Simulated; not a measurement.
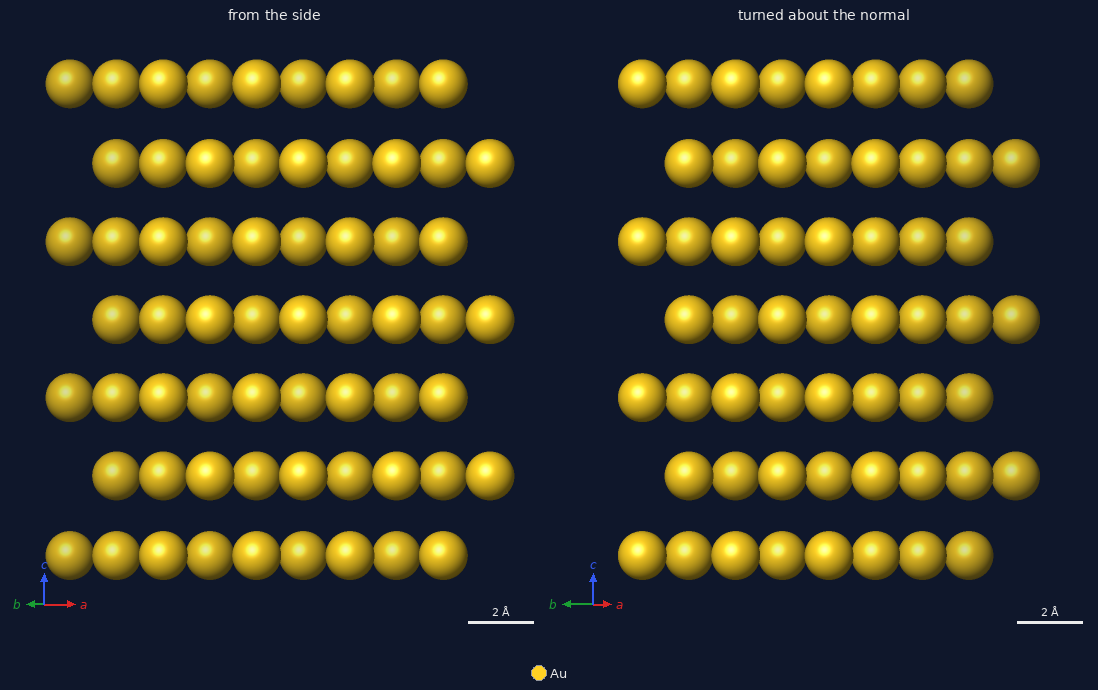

A spheres-only picture of a periodic slab, seen from the side and turned about the normal. The surface normal points up in side views; the vacuum is left out. 4×3 cells are drawn in the plane, with atoms at the edges repeated.

The cell holds 7 Au. The slab was cut from bulk Au (P6_3/mmc).

Q: Estimate the thickness.

A: About 15 Å from the lowest to the highest atom.

Q: What is the order of the atomic planes, starting from the top?

A: Seven planes: Au / Au / Au / Au / Au / Au / Au.

Q: Which lattice plane is parallel to the surface?

A: (0 0 1).

Setup: DFT r2SCAN, scalar-relativistic, plane waves, PAW; a basis cut at 500 eV, k-points on a 12×12×1 grid, Gaussian smearing of 0.1 eV, no spin polarisation.

Q: How far does the vacuum level lie above the Fermi level on each side?

A: 5.20 eV on both faces.

Starting structure: a structure based on an entry of the Crystallography Open Database, from which, or from its relaxed cell, a slab was cut. The atoms were relaxed in a fixed cell with DFT r2SCAN, scalar-relativistic, plane waves, PAW.

Cost: the r2SCAN relaxation behind this (7 atoms in its input) needed 2.4 min of wall time on 2 threads of Arm Neoverse V1, with a peak memory of 1.1 GiB. The command was `dft run input.yaml --threads 2 --pin off --max-ram 5120MiB --backend cpu --events-out ev --progress --plain --runs-dir out`. The host was shared, and the program was a development build.
